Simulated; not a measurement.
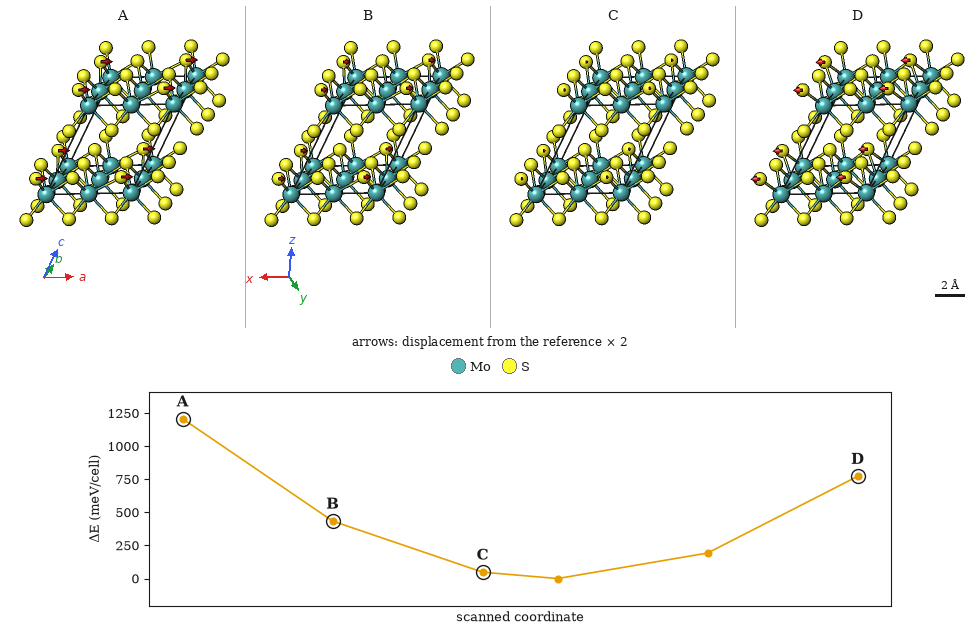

Frames of a one-coordinate scan of solid MoS2 (R3m). The picture is a ball-and-stick view of the cell of the calculation, seen from a free direction. Red arrows: displacements from the reference.

Computed with DFT PBE+D3(BJ), scalar-relativistic, plane waves, PAW. Set-up: plane-wave cutoff 420 eV; k-point mesh 6 × 6 × 6; occupations gaussian; smearing width 0.05 eV; no spin polarisation. Energies (free energies at the smearing named) are counted from the relaxed crystal.

Question: What is being scanned?

Answer: An S atom (one in each cell of 12 atoms) is moved along Cartesian [1 0 0], all else fixed. In the frames the displacement is −0.45 Å (A), −0.27 Å (B), −0.09 Å (C), 0.36 Å (D). Of the computed points the lowest is at the displacement 0.00 Å, 0 meV/cell. The end points stand at 1207 meV/cell (−0.45 Å) and 772 meV/cell (0.36 Å). A fit over the points gives a curvature at zero of about 12 eV/Å². At the highest point the shortest interatomic distance is 2.13 Å, against 2.40 Å in the reference. The distortion takes the space group from R3m to P1.

Cost: 6 of the runs behind this (PBE+D3(BJ) single point; inputs of 12 atoms) needed 12 to 45 s of wall time each (median 42 s), on one thread of Intel Xeon 6975P-C (Granite Rapids). The hosts were shared with other jobs. The program was a development build.
